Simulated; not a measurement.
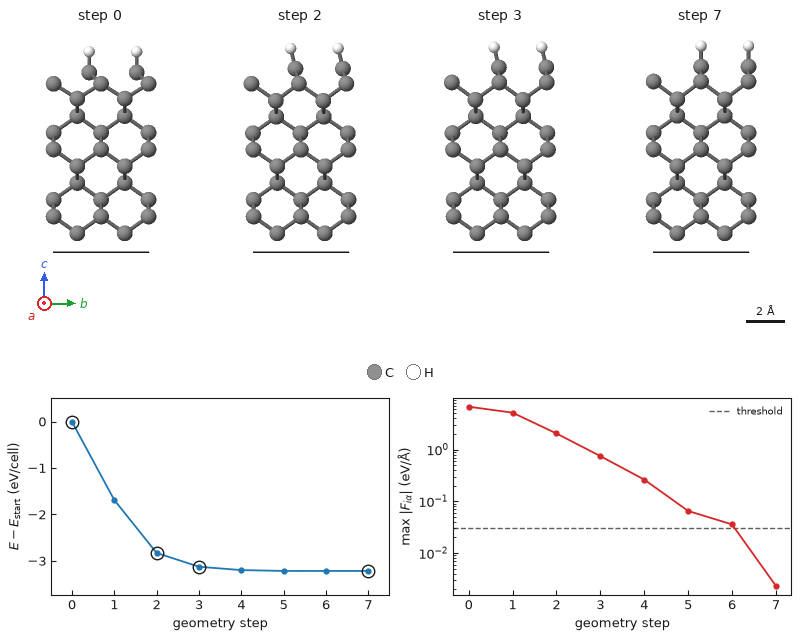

Frames of a constrained relaxation of a slab of composition HC11 (cut from the Fd-3m phase), marked on the history of the run. The picture is a ball-and-stick view of the 2 × 2 repeat of the cell, outlined in the plane, without the vacuum, seen along the a axis.

Case: CH put at a hollow C-C site. The slab is the (1 0 0) face of C with CH on it. 5 atoms are held fixed.

Theory: DFT PBEsol, scalar-relativistic, plane waves, PAW. Settings: plane-wave cutoff 420 eV; k-point mesh 11 × 11 × 1; occupations gaussian; smearing width 0.05 eV; collinear spin; dipole correction; atoms relaxed in a fixed cell; force threshold 0.03 eV/Å; at most 70 steps.

Describe the path.

Answer. After 7 geometry steps the energy has fallen by 3.216 eV per cell of the calculation. Largest force component left free by the constraints: 6.7 eV/Å at the start, 0.0023 eV/Å at the end. The largest moves, 0.70 Å, are those of C and H atoms. Largest moves by element: C 0.70 Å, H 0.70 Å. The cell stays as it was. Some distances before and after: C–C 1.971 → 2.478 Å, C–C 1.481 → 1.570 Å, C–C 1.528 → 1.482 Å, C–C 1.559 → 1.533 Å. Bond angles that change, for instance: C–C–C 81.9° → 108.5°, C–C–C 123.8° → 108.5°, C–C–C 116.1° → 106.3°. The program noted that the starting moments weren't kept. The run may lie on a higher electronic state than the lowest, so the end point isn't shown to be the ground-state structure. From step 0 to 2: a C atom moves most (0.39 Å), energy −2.828 eV per cell of the calculation. From step 2 to 3: C and H atoms move most (0.20 Å), energy −0.298 eV per cell of the calculation. From step 3 to 7: the H atom moves most (0.37 Å), energy −90.2 meV per cell of the calculation.

```csv
step,"E − E(0), meV/atom","largest force component, eV/Å"
0,0.00,6.7100
1,-140.67,5.1487
2,-235.70,2.0432
3,-260.51,0.7457
4,-266.50,0.2626
5,-267.99,0.0650
6,-268.02,0.0358
7,-268.03,0.0023
```

Limits of the set-up: the periodic images lie only 2.5 Å apart, so the values are limited by the cell's size.

Timing: the PBEsol relaxation behind this (12 atoms in its input) took 24 min (wall time) on one thread of Intel Xeon Platinum 8259CL (Skylake/Cascade Lake), with a peak memory of 0.68 GiB. Launch command: `dft run input.yaml --threads 1 --pin off --max-ram 2560MiB --backend cpu --events-out ev --progress --plain --runs-dir out`. The host was shared, and the program was a development build.
